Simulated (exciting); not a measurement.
## A series of single points on Rh

System: Rh (2 atoms in the cell).
Method: Kohn-Sham DFT of a periodic cell, PBEsol, all-electron LAPW+lo, shipped species files, no spin polarisation (exciting sodium).

The 7 runs differ only in the geometry, by an even scaling of the cell at fixed fractional positions. The structure derives from a Materials Project entry.

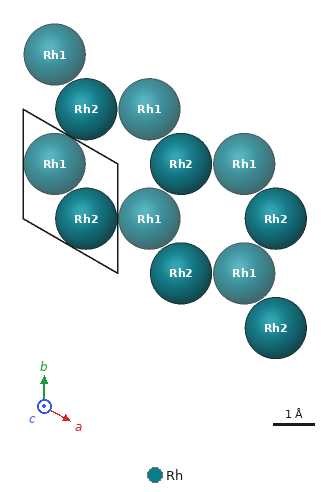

Figure 1. The structure of run 4 (spheres-only view of the cell of the calculation, repeated 3 × 2 × 1, along the c axis; atoms are numbered from 1 in the order of the input). An atom can appear more than once, as a periodic image.

## Input of run 4
```
<input>
  <title>Rh</title>
  <structure speciespath="./" tshift="false">
    <crystal scale="1">
      <basevect>5.160802441851 0.000000000000 0.000000000000</basevect>
      <basevect>-2.580401220925 4.469386018654 0.000000000000</basevect>
      <basevect>0.000000000000 0.000000000000 8.368631355918</basevect>
    </crystal>
    <species speciesfile="Rh.xml" rmt="2.3">
      <atom coord="0.333333333300 0.666666666700 0.250000000000"/>
      <atom coord="0.666666666700 0.333333333300 0.750000000000"/>
    </species>
  </structure>
  <groundstate do="fromscratch" ngridk="11 11 6" rgkmax="9" gmaxvr="14" lmaxapw="10" lmaxmat="10" lmaxvr="8" xctype="GGA_PBE_SOL" stype="Fermi Dirac" swidth="0.00183747" nempty="18" ValenceRelativity="iora*" epsengy="1e-05" epspot="1e-05" maxscl="60" tforce="true" outputlevel="normal"/>
</input>
```

Command:
```bash
OMP_NUM_THREADS=1 exciting_smp
```

Lattice vectors (Å) and fractional positions of run 4:
```
   2.730979    0.000000    0.000000
  -1.365490    2.365097    0.000000
   0.000000    0.000000    4.428489
Rh  0.333333  0.666667  0.250000
Rh  0.666667  0.333333  0.750000
```

Run 6 has the same physical settings and fractional positions; its lattice vectors (Å) are:
```
   2.766917    0.000000    0.000000
  -1.383459    2.396220    0.000000
   0.000000    0.000000    4.486765
```

## Results, with one run withheld

```tsv
run	volume per atom (Å³)	free energy per atom, from the lowest run given (meV)
1	13.444	0.00
2	13.730	0.42
3	14.016	10.86
4	14.302	30.37
5	14.588	58.35
6	14.874	?
7	15.160	133.56
```

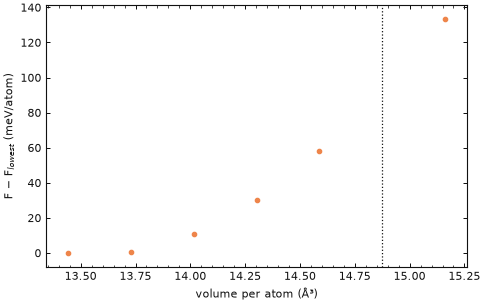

Figure 2. Free energy per atom of the runs given; the dotted line marks run 6.

Fit the runs given and predict run 6.

A cubic polynomial in V^(−2/3) (the Birch–Murnaghan form), fitted to the 6 runs given, misses them by at most 0.18 meV per atom. With x = V^(−2/3) − 0.17063 Å⁻², it reads F = 21.69 − 8969.8 x + 8.6313e+05 x² + 2.9891e+06 x³ (meV per atom). At run 6 it gives 92.83 meV per atom, and the run itself gives 92.94. The fit has its minimum at 13.579 Å³ per atom, where V d²F/dV² gives 294 GPa. Cell shape and fractional positions are held, so this is the stiffness under even scaling; the relaxed bulk modulus wasn't computed.

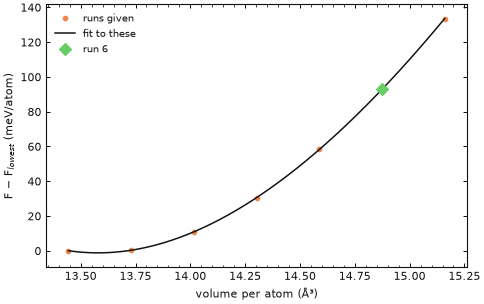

Figure 3. The fit and the withheld run.

## Some lines of the output (run 6)
```
[...]
 Fermi energy                               :         0.39762021
 DOS at Fermi energy (states/Ha/cell)       :       106.39623344
 Absolute change in total energy   (target) :  0.143750E-04  ( 0.100000E-04)
 Total energy                               :     -9565.81252867
 DOS at Fermi energy (states/Ha/cell)       :       106.39624091
 Absolute change in total energy   (target) :  0.106983E-04  ( 0.100000E-04)
 Total energy                               :     -9565.81252423
 DOS at Fermi energy (states/Ha/cell)       :       106.39623777
 Absolute change in total energy   (target) :  0.444727E-05  ( 0.100000E-04)
 Total energy                               :     -9565.81252576
 DOS at Fermi energy (states/Ha/cell)       :       106.39623887
 Absolute change in total energy   (target) :  0.153450E-05  ( 0.100000E-04)
 Total energy                               :     -9565.81252533
 DOS at Fermi energy (states/Ha/cell)       :       106.39623856
```

Wall-clock times with 2 atoms in the input: PBEsol single point, 95 s; PBEsol equation of state (6 runs), 88 s to 1.8 min each. They ran on one thread of Arm Neoverse V1. The times give a sense of scale, and aren't a controlled comparison. The hosts were shared with other jobs.
